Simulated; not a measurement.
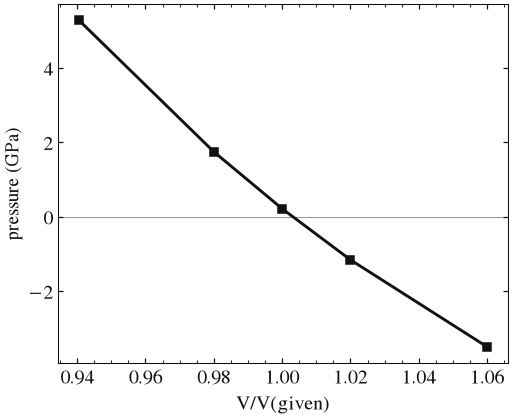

Pressure against V/V(given) for LuTe, space group Fm-3m (No. 225).

V(given) is 27.19 Å³/atom.

The pressure falls from 5.287 GPa at V/V(given) 0.941 to −3.494 GPa at 1.060, and changes sign near 1.003. The volume at zero pressure from a fit of the pressures is 27.3 Å³/atom. The bulk modulus from that fit is 71.9 GPa.

Method: periodic Kohn-Sham DFT of a crystal at fixed atoms, scaled to the stated factor times the given cell; pressure positive in compression. Level: r2SCAN.

method frozen-core PAW; relativity scalar; k mesh 12×12×12; occupations Fermi–Dirac; smearing width 0.08 eV; wave cutoff 500 eV; PAW set soft_2.

Cell as given: a = 4.252 Å, b = 4.252 Å, c = 4.252 Å, α = 60.00°, β = 60.00°, γ = 60.00°; 2 atoms.

Keep in mind: PAW files made with PBE; no spin-orbit coupling on heavy atoms.

One of the inputs:
```
crystal:
  lattice:
    - [0.0, 3.0069086034, 3.0069086034]
    - [3.0069086034, 0.0, 3.0069086034]
    - [3.0069086034, 3.0069086034, 0.0]
  atoms:
    - { symbol: Lu, position: [0.0, 0.0, 0.0] }
    - { symbol: Te, position: [0.5, 0.5, 0.5] }
kpoints:
  mp_grid: { grid: [12, 12, 12] }
  band_path:
    path:
      - [0.0, 0.0, 0.0]
      - [0.5, 0.0, 0.5]
      - [0.625, 0.25, 0.625]
      - [0.375, 0.375, 0.75]
      - [0.0, 0.0, 0.0]
      - [0.5, 0.5, 0.5]
      - [0.5, 0.25, 0.75]
      - [0.5, 0.0, 0.5]
    npoints: 14
scf:
  occupations: { method: fermi_dirac, width: 0.08 }
hamiltonian:
  xc: r2scan
  pseudopotentials: { kind: paw }
output:
  forces: true
  stress: true
  eigenvalues: true
  efg: { contact_densities: true }
  populations: true
  bader: true
  dos: { projected: true, de: 0.2, e_range: [-14, 8] }
  write_density: true
  write_potential: true
  elf: true
  volumetric_format: npy
```

Command:
```bash
dft run input.yaml --threads 1 --pin off --max-ram 2048MiB --backend cpu --events-out ev --progress --plain --runs-dir out
```

Time and hardware: 5 timed runs behind this (inputs of 2 atoms) took 23 to 46 s of wall time each (median 24 s), on one thread of Arm Neoverse V1. The hosts were shared with other jobs. The program was a development build.
